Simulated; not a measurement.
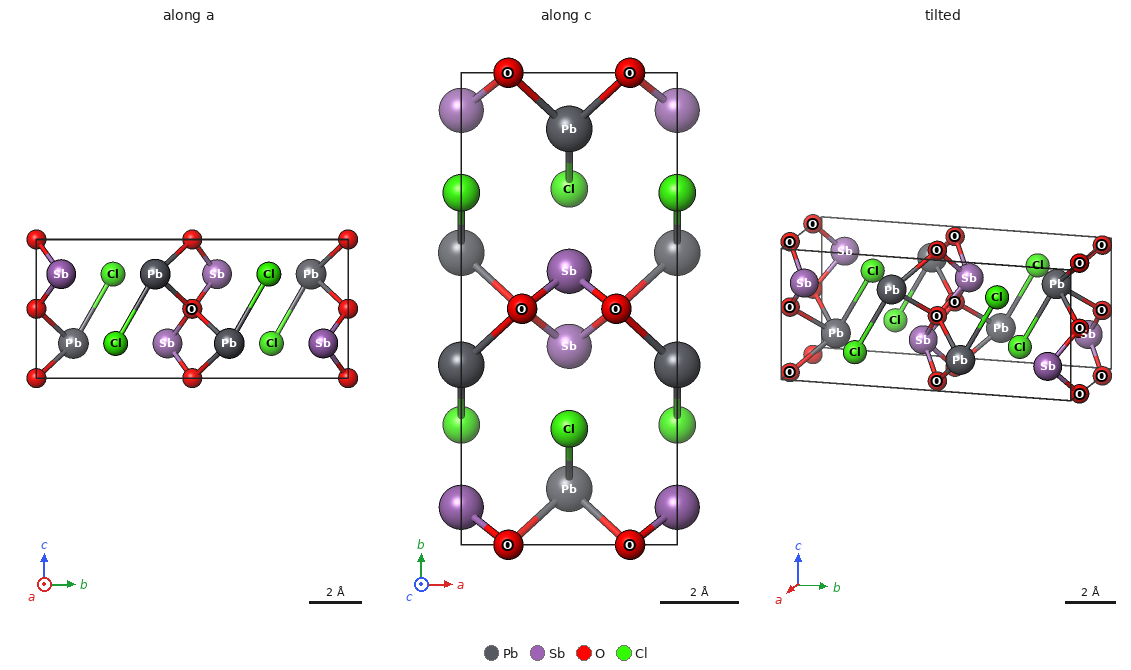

The crystal in a ball-and-stick representation, seen along the a axis, along the c axis and slightly off an axis. The lines enclose the conventional unit cell; boundary atoms appear with their images.

Cell parameters: a = 5.564 Å, b = 12.161 Å, c = 5.410 Å, α = 90.00°, β = 90.00°, γ = 90.00°.

Sticks mark Cl–Pb up to 3.22 Å, O–Pb up to 2.76 Å, O–Sb up to 2.59 Å (cut-off distances).

The composition is SbPbClO₂.

Q: Give the crystal system and centring.

A: Base-centred orthorhombic.

Q: What is the Hermann-Mauguin symbol of the space group?

A: Cmcm (No. 63), with Pb on 4c, Sb on 4c, O on 8e and Cl on 4c.

Where the cell comes from: a structure as deposited in the Crystallography Open Database, scaled to 98.0 % of the listed volume. No relaxation was applied. A calculation with the program used it as input.

At this level of theory the cell isn't at rest (compressed, at 4 GPa and force components up to 1.1 eV/Å), so its distances can differ from those at equilibrium, the more so the softer the solid.

The run behind this (10 atoms in its input) took 85 s on one thread (processor not recorded). The program was a development build.
